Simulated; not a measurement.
Cell and atoms:

```cif
data_structure
_symmetry_space_group_name_H-M 'P 1'
_symmetry_Int_Tables_number 1
_cell_length_a 3.1788
_cell_length_b 3.1788
_cell_length_c 12.3557
_cell_angle_alpha 90.000
_cell_angle_beta 90.000
_cell_angle_gamma 120.000
_cell_volume 108.12
loop_
_atom_site_label
_atom_site_type_symbol
_atom_site_fract_x
_atom_site_fract_y
_atom_site_fract_z
_atom_site_occupancy
Mo1 Mo 0.66667 0.33333 0.25000 1
Mo2 Mo 0.33333 0.66667 0.75000 1
Se1 Se 0.33333 0.66667 0.38750 1
Se2 Se 0.66667 0.33333 0.88750 1
Se3 Se 0.33333 0.66667 0.11250 1
Se4 Se 0.66667 0.33333 0.61250 1
```

**Summarise the structure in words.**

Composition: MoSe₂. Symmetry: P6_3/mmc (No. 194), primitive hexagonal lattice. Prototype: 2H molybdenite (MoS₂) type. In the cell are 2 Mo, 4 Se, which makes 2 formula units. Mo bonds to six Se in a trigonal prismatic arrangement at 2.50 Å. Se is surrounded by three Mo in a trigonal pyramidal arrangement at 2.50 Å. Some metal-metal contacts may not be counted. The contacts within bonding distance build MoSe2 layers parallel to (001).

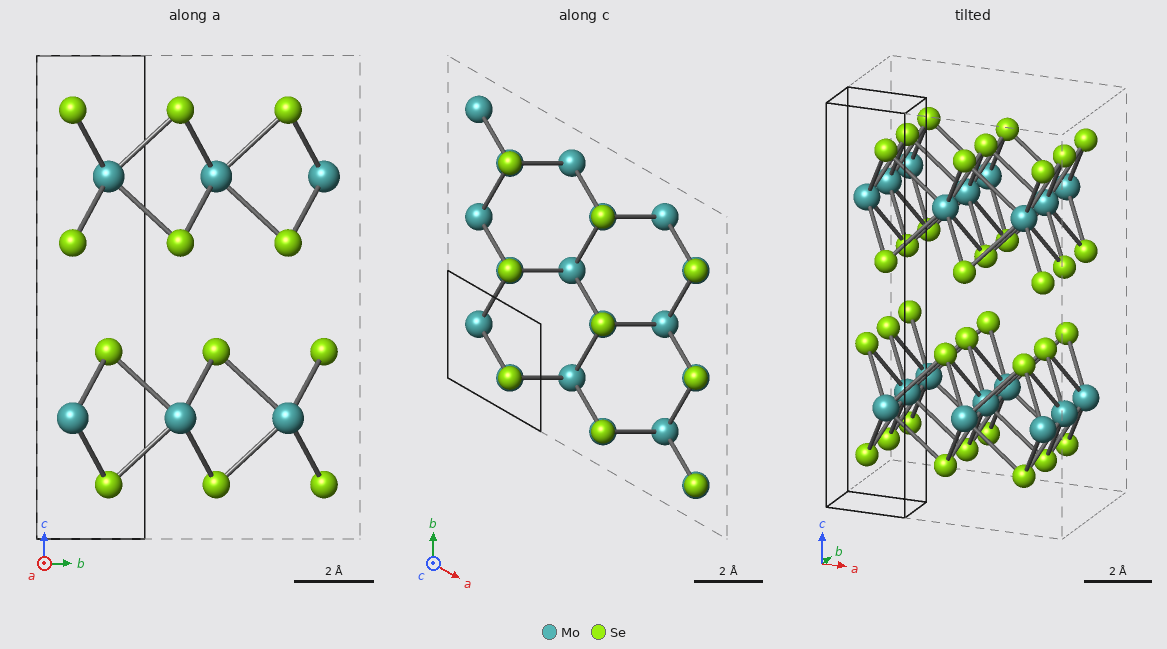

A ball-and-stick rendering, viewed along the a axis, along the c axis and slightly off an axis. A block of 3×3×1 cells is shown, with one conventional unit cell in solid outline. Colours: molybdenum teal, selenium green.

Its origin is a structure listed in the Materials Project. Later steps of the study changed the cell or its atoms. The atoms were relaxed in a fixed cell with DFT PBE+D3(BJ), scalar-relativistic, plane waves, PAW.

At this level of theory the cell isn't at rest (compressed, at 7 GPa), so its distances can differ from those at equilibrium, the more so the softer the solid.

The PBE+D3(BJ) relaxation behind this (6 atoms in its input) needed 37 s of wall time on one thread of Intel Xeon Platinum 8259CL (Skylake/Cascade Lake), with a peak memory of 0.51 GiB. Command: `dft run input.yaml --threads 1 --pin off --max-ram 2560MiB --backend cpu --events-out ev --progress --plain --runs-dir out`. The host was shared, so the time is rough. The program was a development build.
